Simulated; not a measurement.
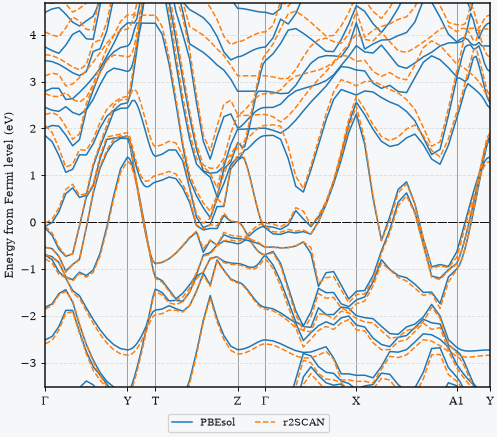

Band structures of TaWMo, space group Fmm2 (No. 42), 3 atoms in the primitive cell (a = 7.12 Å, b = 6.93 Å, c = 2.79 Å, α = 82.38°, β = 74.76°, γ = 22.86°), by two methods on the same cell. Each is counted from its own Fermi level.

**What changes from one method to the other?**

Both give a metal. Levels within 1 eV of the Fermi level in either run differ by 0.05 eV on average and by 0.21 eV at most (between Γ and X). Filled levels 1 to 5 eV under it lie 0.10 eV higher on average in PBEsol than in r2SCAN.

Settings. PBEsol: all-electron LAPW, no spin polarisation, no spin-orbit coupling, 10×10×10 k mesh, Fermi-Dirac smearing of 0.05 eV. r2SCAN: all-electron LAPW, no spin polarisation, no spin-orbit coupling, 10×10×10 k mesh, Fermi-Dirac smearing of 0.05 eV.

In reduced coordinates of the cell that was run, Y is (0.5, 0, 0.5), T is (1, 0.5, 0.5), Z is (0.5, 0.5, 0), X is (0, 0.387, 0.387) and A1 is (0.5, 0.141, 0.641). The cell is at −2 GPa in r2SCAN and −6 GPa in PBEsol. Spin-orbit coupling is left out, which matters for W and Ta. The cell comes from a database of computed structures, and whether it is the stable form of this composition wasn't checked.

Wall times with 3 atoms in the input: PBEsol band structure, 3.4 min; r2SCAN band structure, 3.7 min. They ran on 2 threads of Arm Neoverse V1. Launch command: `dft run input.yaml --threads 2 --pin off --max-ram 8192MiB --backend cpu --events-out ev --progress --plain --runs-dir out`. Each time covers all that its run computed. The hosts were shared, and the program was a development build.
